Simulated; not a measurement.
The coordinates of a crystal:

```
CELL_PARAMETERS angstrom
5.43845 0.00000 0.00000
0.00000 5.43845 0.00000
0.00000 0.00000 5.43845
ATOMIC_POSITIONS crystal
Ga 0.00000 0.00000 0.00000
P 0.25000 0.25000 0.25000
Ga 0.00000 0.50000 0.50000
P 0.25000 0.75000 0.75000
Ga 0.50000 0.00000 0.50000
P 0.75000 0.25000 0.75000
Ga 0.50000 0.50000 0.00000
P 0.75000 0.75000 0.25000
```

### Say what kind of structure these coordinates give.

It has the composition GaP. Space group: F-43m (No. 216). Lattice: face-centred cubic. This arrangement goes by the name zinc blende (sphalerite type). The cell has 8 atoms, namely 4 Ga, 4 P. The polyhedra are GaP4 tetrahedra; they share corners. Ga is coordinated by four P in a tetrahedral arrangement at 2.35 Å. P sits among four Ga in a tetrahedral arrangement at 2.35 Å. The bonds build a three-dimensional framework.

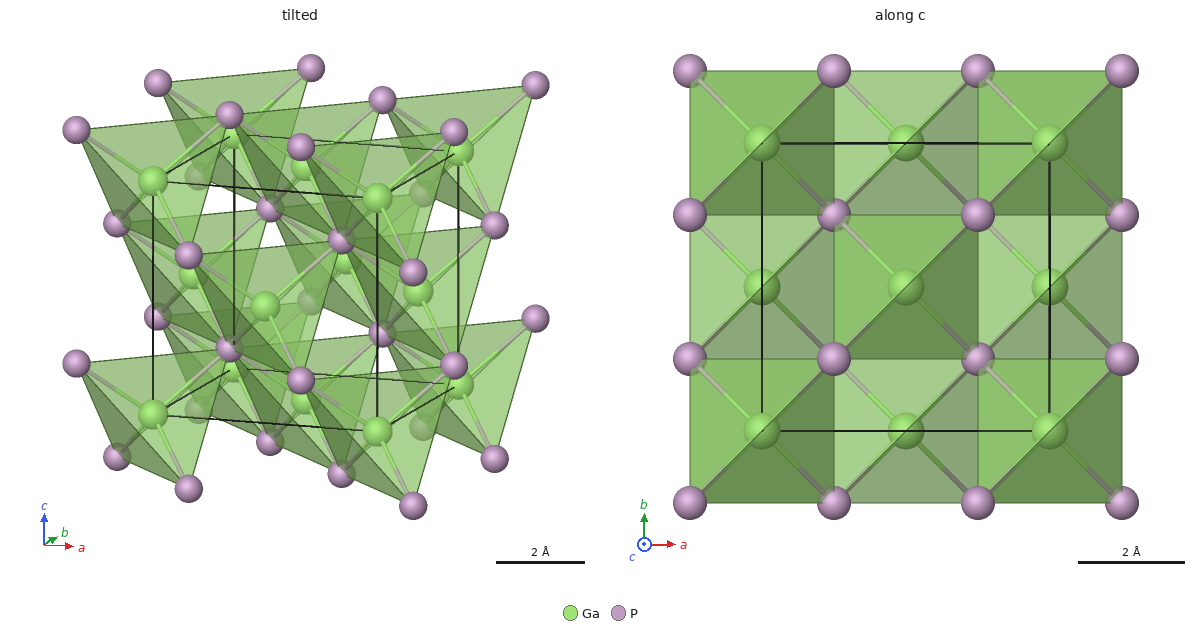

The image is a polyhedral drawing of a crystal, viewed slightly off an axis and along the c axis. The frame is the conventional unit cell; atoms at its boundary are shown with their periodic copies. A few atoms beyond the faces are included.

The model was built from a structure based on an entry of the Crystallography Open Database. Earlier steps of the study, as a rule a relaxation of our own, may have changed the cell and positions, so they can lie some per cent off the listed ones. It went into a calculation with the program.

Run time: a run of the PBEsol single point behind this (2 atoms in its input) took 5.7 s (wall time) on one thread of Intel Xeon Platinum 8488C (Sapphire Rapids), with a peak memory of 0.33 GiB. The command was `dft run input.yaml --threads 1 --pin off --max-ram 2560MiB --backend cpu --events-out ev --progress --plain --runs-dir out`. The host was shared, and the program was a development build.
